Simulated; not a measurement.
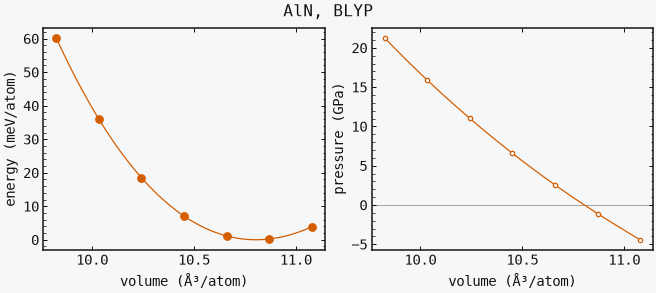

Energy and pressure against volume for AlN, space group P6_3mc (No. 186).

A third-order Birch–Murnaghan fit gives V0 = 10.80 Å³/atom, B0 = 186 GPa and B′ = 3.9. The energy is 60.26 meV/atom at volume 9.82 Å³/atom and 3.86 meV/atom at 11.08 Å³/atom; the lowest computed point is at volume 10.87 Å³/atom (0.23 meV/atom). The pressure falls from 21.28 GPa at volume 9.82 Å³/atom to −4.42 GPa at 11.08 Å³/atom, and changes sign near 10.81 Å³/atom.

How it was computed, with an electronic-structure code: plane-wave DFT, no spin polarisation; energies at scaled volumes of the given cell, shape and fractions fixed, counted from the fit's minimum, third-order Birch-Murnaghan fit. Level: BLYP.

| setting | value |
| --- | --- |
| k mesh | 10×10×6 |
| occupations | Fermi–Dirac |
| smearing width | 0.05 eV |
| potentials | built-in PAW |
| wave cutoff | 420 eV |
| density cutoff | 1680 eV |

Cell as given: a = 3.113 Å, b = 3.113 Å, c = 4.981 Å, α = 90.00°, β = 90.00°, γ = 120.00°; 4 atoms.

Limits of the calculation: the functional was run on potentials made for another functional; the atomic fractions, and in a volume scan the shape, are frozen while scaling, which makes layered, chain and framework solids too stiff.

The BLYP equation of state behind this (4 atoms in its input) took 8.9 s of wall time on 2 threads of Arm Neoverse V2. The host was shared with other jobs. The program was a development build.
